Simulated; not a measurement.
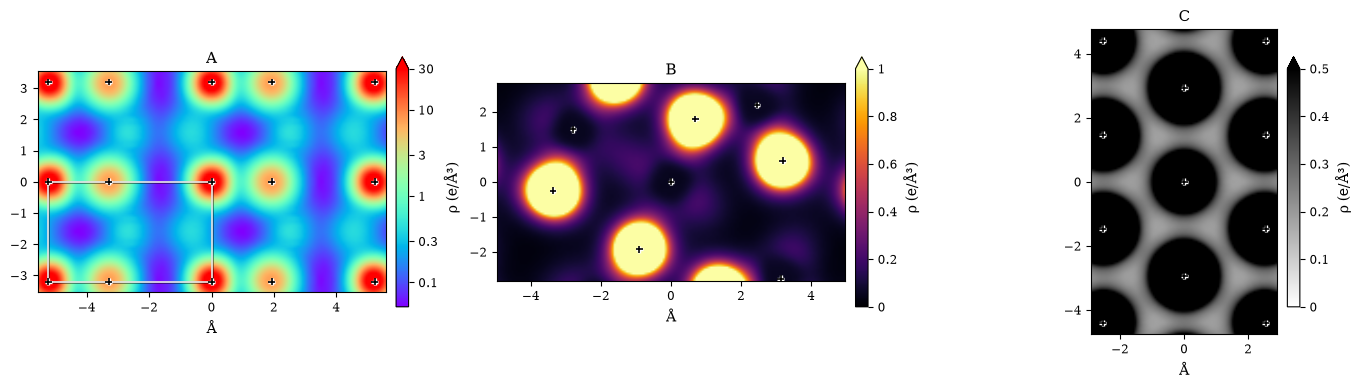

The valence electron density of 3 systems, each on a plane through atoms (crosses mark nuclei in the plane).

The calculation used DFT PBE, scalar-relativistic, plane waves, PAW.

System 1: SnAu₅, the (001) plane of the conventional cell. Space group R32; computed pressure about 8 GPa in this cell; computed without spin polarisation.

System 2: Al₂O₃, the (010) plane of the conventional cell. Space group Cc; a generated structure, not necessarily the stable one.

System 3: CoO, the (11̄0) plane of the cell of the magnetic structure. Space group P6₃mc; a structure from a database of computed crystals, not necessarily the ambient phase; spin-polarised.

```yaml
crystal:
  lattice:
    - [3.19765, 0.00000, 0.00000]
    - [-1.59882, 2.76924, 0.00000]
    - [0.00000, 0.00000, 5.22871]
  atoms:
    - { symbol: Co, position: [0.00000, 0.00000, 0.00347] }
    - { symbol: Co, position: [0.33333, 0.66667, 0.50336] }
    - { symbol: O, position: [0.00000, 0.00000, 0.37161] }
    - { symbol: O, position: [0.33333, 0.66667, 0.87156] }
```

Match each panel to its system.

Panel A is system 3, CoO: the plane holds Co and O. Co–O (1.92 Å): ρ at the midpoint is about 0.73 e/Å³. Panel B is system 2, Al₂O₃: the plane holds Al and O. Al–O (1.76 Å): the density is about 0.78 e/Å³ at the midpoint. Panel C is system 1, SnAu₅: the plane holds Sn and Au. Sn–Au (2.94 Å): the density is about 0.26 e/Å³ at the midpoint.

Cost: 3 timed runs behind this (PBE single point; inputs of 4 to 20 atoms) took 15 s to 2.2 min of wall time each, on 1 to 2 threads of Intel Xeon at 2.7 GHz. Launch command of the longest: `dft run input.yaml --threads 1 --pin off --max-ram 2560MiB --backend cpu --events-out ev --progress --plain --runs-dir out`. The hosts were shared with other jobs. The program was a development build.
